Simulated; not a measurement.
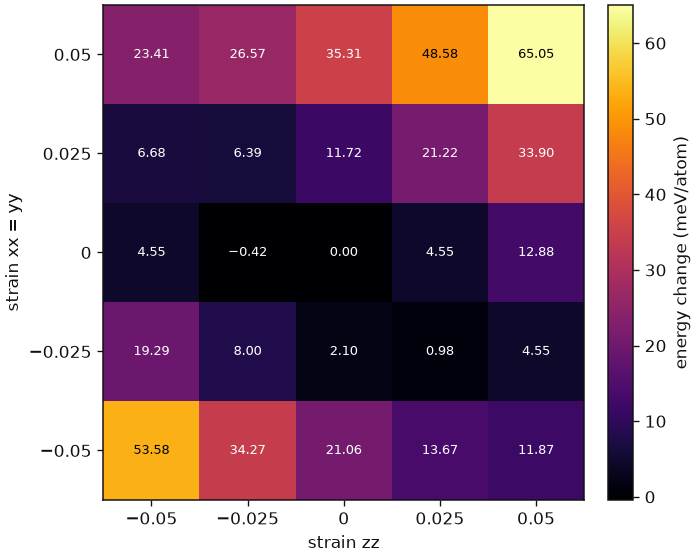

The plot gives the computed map of the energy change over strain zz and strain xx = yy.

Computed with an electronic-structure code: biaxial strain in the xy plane and strain along z of a crystal, fractional coordinates fixed, by plane-wave density functional theory with PAW datasets, free energies less that of the undisturbed cell, pressure positive in compression. Level: PBEsol, no spin polarisation.

Question: For which of these solids was it computed?
A. Y, Fm-3m (No. 225), 30.7 Å³/atom
B. TiOs, Pm-3m (No. 221), 14.6 Å³/atom
C. SrCd, Pm-3m (No. 221), 32.1 Å³/atom

Answer: C, SrCd: energy change from −0.42 meV/atom to 65.05 meV/atom. The others give: Y, energy change from 0 meV/atom to 108 meV/atom; TiOs, energy change from 0 meV/atom to 280 meV/atom.

For SrCd, limits of the calculation: reference crystal is not relaxed.

For TiOs, limits of the calculation: reference crystal is not relaxed.

For Y, limits of the calculation: reference crystal is not relaxed.

Run times: 74 of the runs behind this (PBEsol single point) took 2.2 to 17 s of wall time each (median 9.8 s), on one thread of Arm Neoverse V1. The hosts were shared, and the program was a development build.
